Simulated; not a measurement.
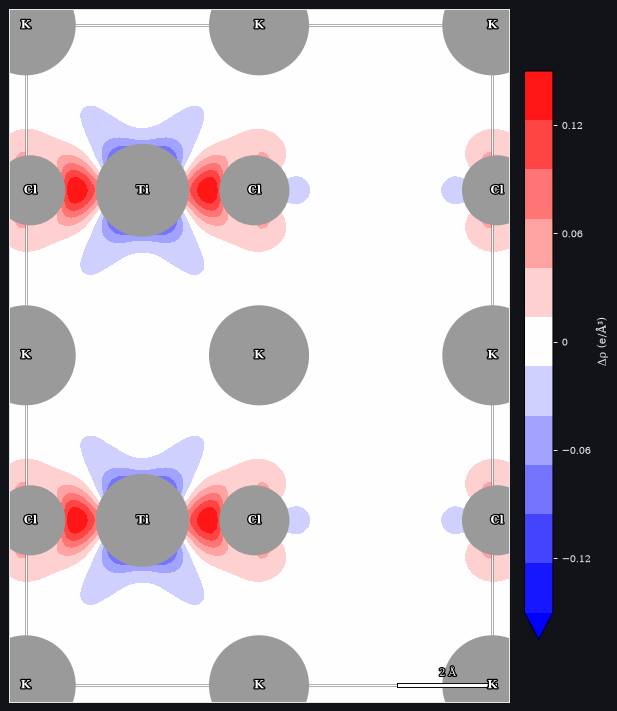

K$_{2}$TiCl$_{6}$. Density of the crystal less the sum of free-atom densities: a map on the (110) plane of the conventional cell, with grey discs over the atomic cores. Cores are masked to 1.0 Å (K), 1.0 Å (Ti) and 0.7 Å (Cl).

Space group Fm-3m.

Theory: DFT PBE, scalar-relativistic, plane waves, PAW.

Core electrons are frozen (PAW), so the fields are smoothed inside the atomic spheres.

Q: Read the map: where is density gained and where lost?

A: Cl–Ti (2.35 Å): Δρ is +0.13 e/Å³ at the midpoint, with a peak of 0.15 e/Å³ 1.0 Å from Cl: bond charge of a polar bond.
- Cl–K (3.46 Å): Δρ is about zero at the midpoint, so little or no bond charge builds up halfway.
- Over the whole cell, outside the masked cores, the largest gain, 0.15 e/Å³, lies 1.1 Å from a chlorine nucleus and 1.3 Å from a titanium one, and the largest loss lies at the edge of the masked core of Ti.
- In all about 0.16 e an atom is rearranged against the free atoms.
- Bader charges: K +0.88, Ti +2.01 and Cl −0.63 e.

Time and hardware: the run behind this (9 atoms in its input) took 46 s of wall time on one thread of Arm Neoverse V2. Command: `dft run input.yaml --threads 1 --pin off --max-ram 3072MiB --backend cpu --events-out ev --progress --plain --runs-dir out`. The host was shared with other jobs. The program was a development build.
